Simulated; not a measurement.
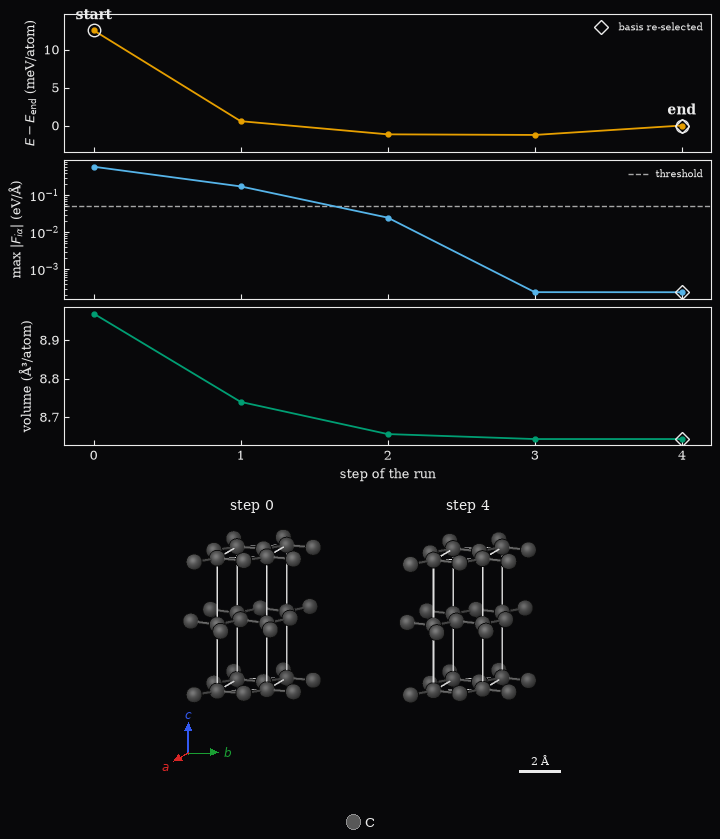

First and last geometry of a relaxation of solid C (set up in P6_3mc) (coarse preliminary run), with the history of the run. The picture is a ball-and-stick view of the cell of the calculation, seen slightly off an axis.

Theory: DFT LDA, scalar-relativistic, plane waves, PAW. (plane-wave cutoff 420 eV; k-point mesh 12 × 12 × 4; occupations gaussian; smearing width 0.1 eV; no spin polarisation; cell and atoms relaxed; force threshold 0.05 eV/Å; at most 80 steps)

Read the history and describe the run.

It converged. After 3 accepted moves (4 points after the start) the energy has fallen by 12.5 meV per atom. The largest force component goes from 0.6 to 0.00024 eV/Å. The pressure goes from −8.51 to −0.22 GPa. The SCF was repeated once at an unchanged geometry on a basis and grid sized afresh for the cell, which shifted the energy by 1.2 meV per atom at most. The largest moves relative to the cell, 0.017 Å, are those of C atoms. The drawn cell changes as follows: a = b 2.470 → 2.445 Å (−1.0 %), c 6.790 → 6.675 Å (−1.7 %); the volume changes by −3.6 %. Near-neighbour distances that change, for instance: C–C 1.426 → 1.412 Å. The space group (tolerance 0.01 Å) goes from P6_3mc (No. 186) to P6_3/mmc (No. 194). The run took 13 s on 1 thread of AMD EPYC (Zen 3) (shared host), peak memory 0.34 GiB.

```csv
step,"E − E(0), meV/atom","largest force component, eV/Å","pressure, GPa","volume, Å³/atom",note
0,0.00,0.5969,-8.51,8.969,
1,-11.96,0.1750,-3.17,8.739,
2,-13.69,0.0250,-0.37,8.656,
3,-13.77,0.0002,0.00,8.643,
4,-12.53,0.0002,-0.22,8.643,"same geometry, new basis"
```

Limits of the set-up: without a dispersion correction the spacing of layers or molecules that only dispersion holds together is unreliable.
